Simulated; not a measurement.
Given this structure:

```cif
data_structure
_symmetry_space_group_name_H-M 'P 1'
_symmetry_Int_Tables_number 1
_cell_length_a 3.8031
_cell_length_b 3.8031
_cell_length_c 3.8031
_cell_angle_alpha 90.000
_cell_angle_beta 90.000
_cell_angle_gamma 90.000
_cell_volume 55.01
loop_
_atom_site_label
_atom_site_type_symbol
_atom_site_fract_x
_atom_site_fract_y
_atom_site_fract_z
_atom_site_occupancy
Rh1 Rh 0.00000 0.73028 0.25000 1
Rh2 Rh 0.00000 0.26972 0.75000 1
Rh3 Rh 0.50000 0.23028 0.25000 1
Rh4 Rh 0.50000 0.76972 0.75000 1
```

Before looking at a picture, describe the arrangement of atoms.

The element is rhodium. The structure has Cmcm (No. 63) symmetry and a base-centred orthorhombic lattice. The cell holds four atoms. Around each Rh lie twelve Rh in a distorted cuboctahedral arrangement at 2.59 to 2.80 Å. The bonds build a three-dimensional framework.

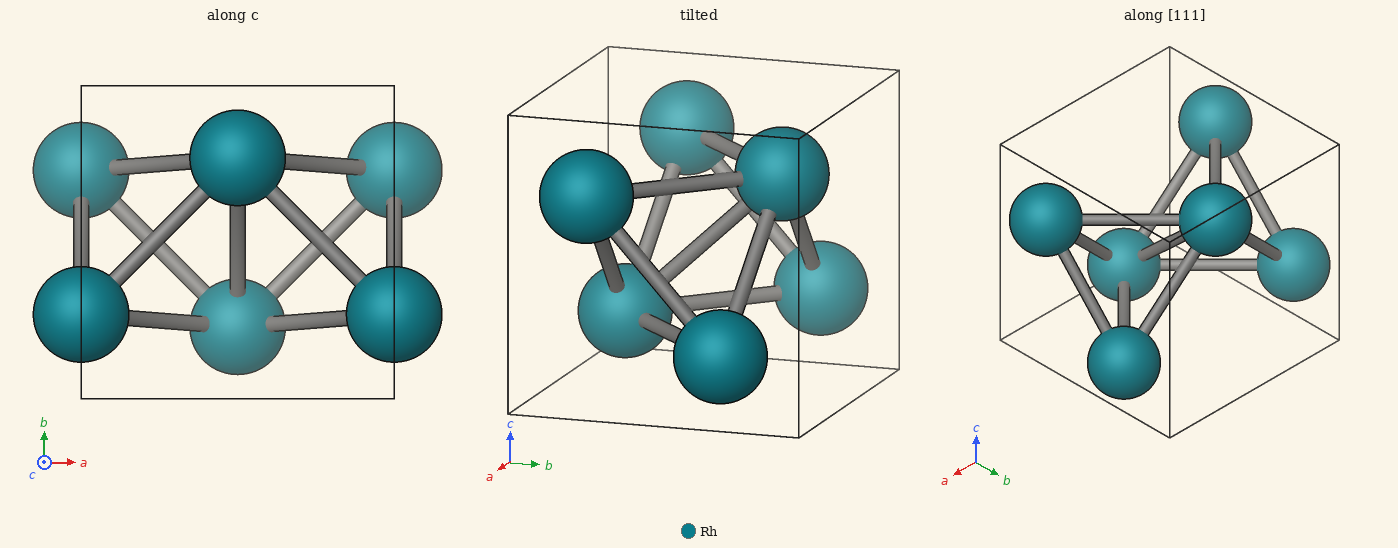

Ball-and-stick drawing of the structure, looking along the c axis, slightly off an axis and along [111]. The wireframe shows the conventional unit cell.

The starting point was a structure as deposited in the Crystallography Open Database. The cell was then strained or its atoms displaced on purpose. It went into a calculation with the program.

At this level of theory the cell isn't at rest (compressed, at 7 GPa and force components up to 1.0 eV/Å), so its distances can differ from those at equilibrium, the more so the softer the solid.

Run time: the PBE single point behind this (2 atoms in its input) took 6.1 s on 2 threads of Intel Xeon Platinum 8488C (Sapphire Rapids), with a peak memory of 0.57 GiB. Launch command: `dft run input.yaml --threads 2 --pin off --max-ram 5120MiB --backend cpu --events-out ev --progress --plain --runs-dir out`. The host was shared, so the time is rough. The program was a development build.
